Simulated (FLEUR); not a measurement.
System: FeO (space group Fm-3m).

Method: all-electron LAPW DFT, collinear spins; energies at scaled volumes of the given cell, shape and fractions fixed, counted from the fit's minimum, third-order Birch-Murnaghan fit (FLEUR MaX-R8.1 (later development tree)). All runs: collinear spin.

- k mesh: 11×11×11
- occupations: Fermi–Dirac
- smearing width: 0.05 eV
- potentials: all electron

Predict the energy against volume, with one curve for each functional. The cases: r2SCAN; PBEsol.

The fitted equilibrium volumes, smallest first, are PBEsol 9.563, r2SCAN 9.688 Å³/atom. The fitted bulk moduli, smallest first, are PBEsol 210.8, r2SCAN 212.9 GPa.

r2SCAN:
```json
{"volume (Å³/atom)": "9.41", "energy (meV/atom)": "5.50"}
{"volume (Å³/atom)": "9.61", "energy (meV/atom)": "0.35"}
{"volume (Å³/atom)": "10.01", "energy (meV/atom)": "6.88"}
{"volume (Å³/atom)": "10.41", "energy (meV/atom)": "31.43"}
{"volume (Å³/atom)": "10.61", "energy (meV/atom)": "49.41"}
```

PBEsol:
```json
{"volume (Å³/atom)": "9.41", "energy (meV/atom)": "1.63"}
{"volume (Å³/atom)": "9.61", "energy (meV/atom)": "0.11"}
{"volume (Å³/atom)": "9.81", "energy (meV/atom)": "4.14"}
{"volume (Å³/atom)": "10.01", "energy (meV/atom)": "12.68"}
{"volume (Å³/atom)": "10.21", "energy (meV/atom)": "25.69"}
{"volume (Å³/atom)": "10.41", "energy (meV/atom)": "42.05"}
{"volume (Å³/atom)": "10.61", "energy (meV/atom)": "62.02"}
```

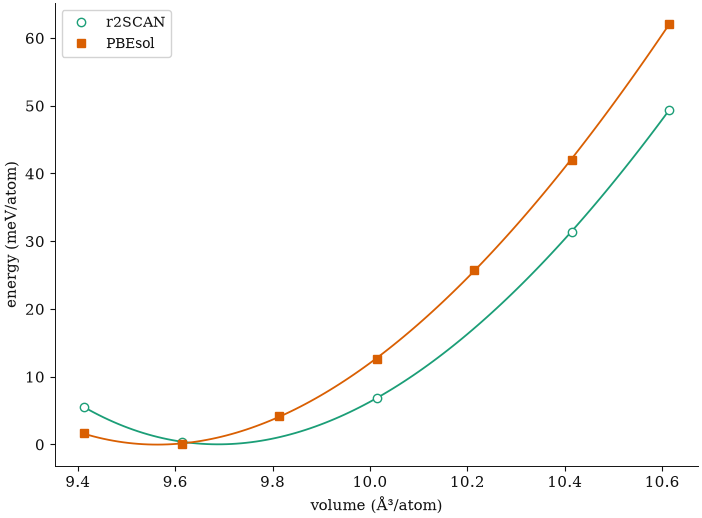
